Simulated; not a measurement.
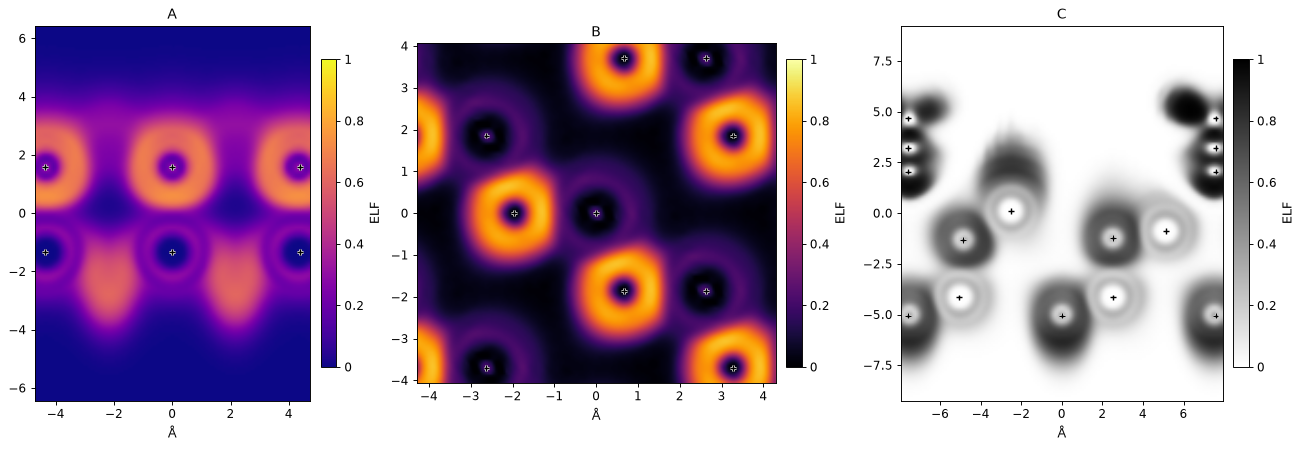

The electron localisation function of 3 systems, each on a plane through atoms (crosses mark nuclei in the plane).

These are results of DFT PBE, scalar-relativistic, plane waves, PAW, not measurements.

System 1: In8As8H3C2N (slab), the (110) plane of the calculation cell, a cut from vacuum to vacuum. 

```cif
data_structure
_symmetry_space_group_name_H-M 'P 1'
_symmetry_Int_Tables_number 1
_cell_length_a 8.7494
_cell_length_b 8.7494
_cell_length_c 25.4552
_cell_angle_alpha 90.000
_cell_angle_beta 90.000
_cell_angle_gamma 120.000
_cell_volume 1687.58
loop_
_atom_site_label
_atom_site_type_symbol
_atom_site_fract_x
_atom_site_fract_y
_atom_site_fract_z
_atom_site_occupancy
As1 As 0.50000 0.00000 0.31428 1
As2 As 0.50000 0.50000 0.31428 1
As3 As 0.00000 0.00000 0.31428 1
As4 As 0.00000 0.50000 0.31428 1
In1 In 0.16667 0.83333 0.34936 1
In2 In 0.16667 0.33333 0.34936 1
In3 In 0.66667 0.83333 0.34936 1
In4 In 0.66667 0.33333 0.34936 1
As5 As 0.64290 0.82150 0.46101 1
As6 As 0.66667 0.33333 0.46393 1
As7 As 0.17850 0.82139 0.46101 1
As8 As 0.17861 0.35710 0.46101 1
In5 In 0.33333 0.66667 0.51700 1
In6 In 0.32063 0.16025 0.47757 1
In7 In 0.83963 0.67937 0.47757 1
In8 In 0.83975 0.16037 0.47757 1
C1 C 0.00000 0.00000 0.69600 1
C2 C 0.00000 0.00000 0.63893 1
N1 N 0.00000 0.00000 0.59330 1
H1 H 0.97998 0.87351 0.71088 1
H2 H 0.12649 0.10647 0.71088 1
H3 H 0.89353 0.02002 0.71088 1
```

System 2: InAs (slab), the (100) plane of the calculation cell, a cut from vacuum to vacuum. Relaxed with some atoms or directions held in place (force components of up to 0.4 eV/Å remain).

```
CELL_PARAMETERS angstrom
8.74940 0.00000 0.00000
-4.37470 7.57720 0.00000
0.00000 0.00000 20.46491
ATOMIC_POSITIONS crystal
As 0.50000 0.00000 0.39091
As 0.50000 0.50000 0.39091
As 0.00000 0.00000 0.39091
As 0.00000 0.50000 0.39091
In 0.16667 0.83333 0.43455
In 0.16667 0.33333 0.43455
In 0.66667 0.83333 0.43455
In 0.66667 0.33333 0.43455
As 0.66667 0.83333 0.57774
As 0.66667 0.33333 0.57774
As 0.16667 0.83333 0.57774
As 0.16667 0.33333 0.57774
In 0.33333 0.66667 0.60956
In 0.33333 0.16667 0.60956
In 0.83333 0.66667 0.60956
In 0.83333 0.16667 0.60956
```

System 3: GaN, the (100) plane of the calculation cell. Space group F-43m; a cell that goes back to a database of computed crystals (as listed there, or changed since), not necessarily the ambient phase.

```
CELL_PARAMETERS angstrom
-4.54848 -4.54848 4.54848
4.54848 4.54848 4.54848
-4.54848 4.54848 -4.54848
ATOMIC_POSITIONS crystal
Ga 0.75000 0.50000 0.75000
Ga 0.00000 0.50000 0.50000
Ga 0.75000 0.75000 0.50000
Ga 0.25000 0.50000 0.25000
Ga 0.00000 0.75000 0.25000
Ga 0.75000 0.00000 0.25000
Ga 0.50000 0.50000 0.00000
Ga 0.25000 0.75000 0.00000
Ga 0.00000 0.00000 0.00000
Ga 0.75000 0.25000 0.00000
Ga 0.50000 0.75000 0.75000
Ga 0.25000 0.00000 0.75000
Ga 0.00000 0.25000 0.75000
Ga 0.50000 0.00000 0.50000
Ga 0.25000 0.25000 0.50000
Ga 0.50000 0.25000 0.25000
N 0.00000 0.75000 0.00000
N 0.25000 0.75000 0.75000
N 0.00000 0.00000 0.75000
N 0.50000 0.75000 0.50000
N 0.25000 0.00000 0.50000
N 0.00000 0.25000 0.50000
N 0.75000 0.75000 0.25000
N 0.50000 0.00000 0.25000
N 0.25000 0.25000 0.25000
N 0.00000 0.50000 0.25000
N 0.75000 0.00000 0.00000
N 0.50000 0.25000 0.00000
N 0.25000 0.50000 0.00000
N 0.75000 0.25000 0.75000
N 0.50000 0.50000 0.75000
N 0.75000 0.50000 0.50000
```

Q: Which map belongs to which system?

A: Panel A is system 2, InAs: the plane holds In and As. In–As (2.93 Å): the ELF is about 0.40 at the midpoint and 0.20 at its lowest between the atoms. Panel B is system 3, GaN: the plane holds Ga and N. Ga–N (1.97 Å): the ELF peaks at about 0.85 in the valence shell of N, 0.7 Å from its nucleus, and is about 0.50 at the midpoint. Panel C is system 1, In8As8H3C2N: the plane holds As, In, C and N. C–N (1.16 Å): the ELF peaks at about 0.85 between the atoms.

Wall time of the runs: PBE single point (32 atoms), 6 s; PBE relaxation (2 runs, 16 to 22 atoms), 1.7 to 9.1 min each. They ran on 4 threads of Arm Neoverse V2 or Intel Xeon Platinum 8259CL (Skylake/Cascade Lake). Launch command of the longest: `dft run input.yaml --threads 4 --pin off --max-ram 10240MiB --backend cpu --events-out ev --progress --plain --runs-dir out`. The times give a sense of scale, and aren't a controlled comparison. The hosts were shared, so the times are rough. The program was a development build.
